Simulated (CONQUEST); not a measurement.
## HfTe₂: 7 runs along one coordinate

System: HfTe₂ (6 atoms in the cell).
Method: Kohn-Sham DFT of a periodic cell, PBE, PseudoDojo NC PBE, no spin polarisation (CONQUEST 1.3).

The 7 runs differ only in the geometry, by an even scaling of the cell at fixed fractional positions. The structure derives from a Materials Project entry.

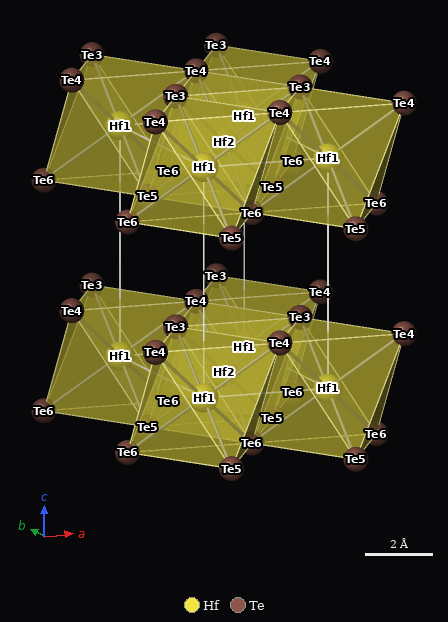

Figure 1. The structure of run 4 (polyhedral view of the cell of the calculation, seen slightly off an axis; polyhedra are completed across the faces of the cell; atoms are numbered from 1 in the order of the input).

## Input of run 4
```
IO.Title HfTe2
IO.Coordinates coords.dat
IO.FractionalAtomicCoords T
IO.Iprint 2
IO.Iprint_init 1
General.NumberOfSpecies 2
General.PseudopotentialType hamann
AtomMove.TypeOfRun static
AtomMove.FullStress T
Grid.PointsAlongX 40
Grid.PointsAlongY 72
Grid.PointsAlongZ 72
DM.SolutionMethod diagon
Diag.MPMesh T
Diag.GammaCentred T
Diag.MPMeshX 7
Diag.MPMeshY 4
Diag.MPMeshZ 4
Diag.kT 0.00183747
minE.SCTolerance 1e-6
SC.MaxIters 100
IO.AtomChargeOutput T
%block ChemicalSpeciesLabel
1 178.490 Hf
2 127.600 Te
%endblock
```

Command:
```bash
Conquest
```

Lattice vectors (Å) and fractional positions of run 4:
```
   3.992400    0.000000    0.000000
   0.000000    6.915040    0.000000
   0.000000    0.000000    7.032363
Hf  0.000000  0.000000  0.000000
Hf  0.500000  0.500000  0.000000
Te  0.000000  0.333333  0.247301
Te  0.500000  0.833333  0.247301
Te  0.000000  0.666667  0.752699
Te  0.500000  0.166667  0.752699
```

Run 2 has the same physical settings and fractional positions; its lattice vectors (Å) are:
```
   3.938442    0.000000    0.000000
   0.000000    6.821582    0.000000
   0.000000    0.000000    6.937319
```

## Results, with one run withheld

```csv
run,volume per atom (Å³),"free energy per atom, from the lowest run given (meV)",pressure (GPa)
1,30.416,35.59,5.27
2,31.063,?,?
3,31.711,5.98,2.12
4,32.358,0.48,0.69
5,33.005,0.00,−0.44
6,33.652,3.84,−1.45
7,34.299,11.81,−2.49
```

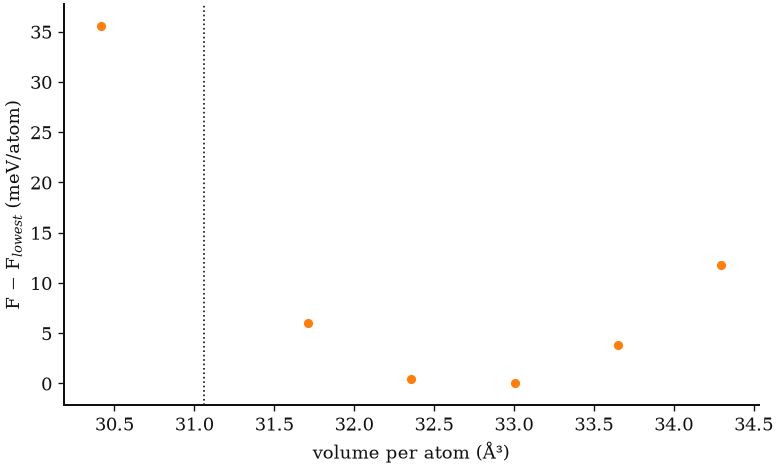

Figure 2. Free energy per atom of the runs given; the dotted line marks run 2.

Estimate the energy of run 2 from the others.

A cubic polynomial in V^(−2/3) (the Birch–Murnaghan form), fitted to the 6 runs given, misses them by at most 0.08 meV per atom. With x = V^(−2/3) − 0.09813 Å⁻², it reads F = −0.16387 + 1217.4 x + 1.4358e+06 x² + 1.3467e+07 x³ (meV per atom). At run 2 it gives 17.47 meV per atom, and the run itself gives 17.58. The slope of the fit gives a pressure −dF/dV of 3.62 GPa there, and the run prints 3.66 GPa. The fit has its minimum at 32.744 Å³ per atom, where V d²F/dV² gives 58.9 GPa. Cell shape and fractional positions are held, so this is the stiffness under even scaling; the relaxed bulk modulus wasn't computed and can be far lower in a crystal of layers, chains or molecules like this one.

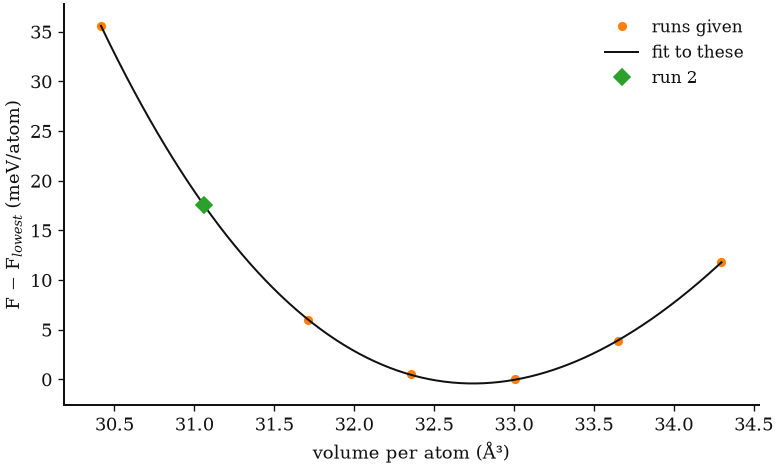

Figure 3. The fit and the withheld run.

## Some lines of the output (run 2)
```
[...]
          DFT Total Energy                 :      -532.326025168810702 Ha
          Free Energy (E-TS)               :      -532.373439923558976 Ha
          DFT Total Energy                 :      -532.369836029250791 Ha
          Free Energy (E-TS)               :      -532.372839024977225 Ha
          DFT Total Energy                 :      -532.372402393453967 Ha
          Free Energy (E-TS)               :      -532.372834289997627 Ha
          DFT Total Energy                 :      -532.372405798962973 Ha
          Free Energy (E-TS)               :      -532.372833885664591 Ha
          DFT Total Energy                 :      -532.372405507716849 Ha
          Free Energy (E-TS)               :      -532.372833806853919 Ha
          DFT Total Energy                 :      -532.372405623050327 Ha
      | Free Energy as E-TS      =      -532.372833806853919 Ha
      |* DFT total energy        =      -532.372405623050327 Ha
    force: Average pressure:      3.66126778 GPa
```

Notes: Spin–orbit coupling is left out, which matters for Hf. With a small basis of atomic orbitals these values can differ much from converged plane-wave results.

Run times: 7 timed runs behind this (PBE equation of state) took 81 s to 1.8 min of wall time each (median 92 s), on one thread of Intel Xeon Platinum 8488C (Sapphire Rapids). The hosts were shared with other jobs.
